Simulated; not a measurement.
A periodic structure is given below.

```xyz
4
Lattice="4.5013 0.0000 0.0000 0.0000 2.7496 0.0000 0.0000 0.0000 4.9692" Properties=species:S:1:pos:R:3 pbc="T T T"
Mo    1.1253    0.0000    0.8106
Mo    3.3760    0.0000    4.1586
Pt    1.1253    1.3748    3.3025
Pt    3.3760    1.3748    1.6666
```

What crystal do these data define?

Answer. The solid is MoPt. Space group: Pmma (No. 51). Lattice: primitive orthorhombic. The cell comprises 2 formula units: 2 Mo, 2 Pt. The neighbours of Mo are eight Pt and four Mo in an anticuboctahedral arrangement (2.77 to 2.85 Å to Pt, 2.75 to 2.77 Å to Mo). Around each Pt lie eight Mo and four Pt in an anticuboctahedral arrangement (2.77 to 2.85 Å to Mo, 2.75 to 2.78 Å to Pt). The bonds build a three-dimensional framework.

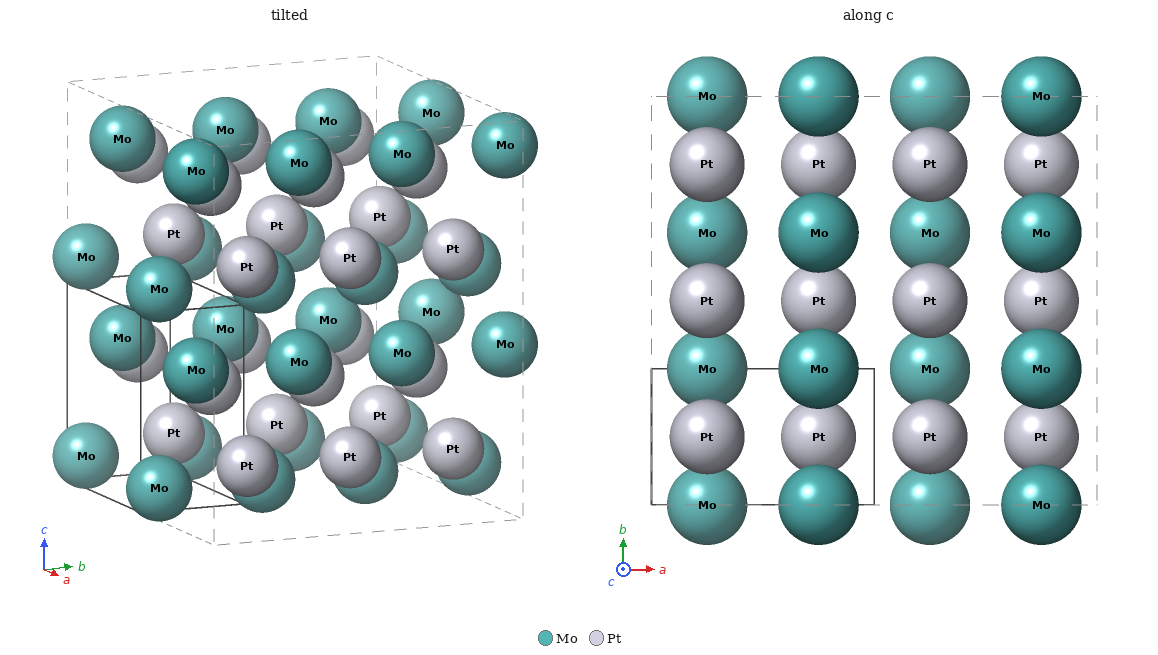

We look at a spheres-only model of the crystal slightly off an axis and along the c axis. A 2×3×2 array of cells is drawn; the conventional unit cell has the solid edges.

It goes back to a structure listed in the Materials Project. Relaxation method: DFT PBE, scalar-relativistic, plane waves, PAW.

Time and hardware: the PBE cell relaxation behind this (4 atoms in its input) took 4.2 min of wall time on one thread of Intel Xeon Platinum 8259CL (Skylake/Cascade Lake), with a peak memory of 0.83 GiB. The host was shared, so the time is rough. The program was a development build.
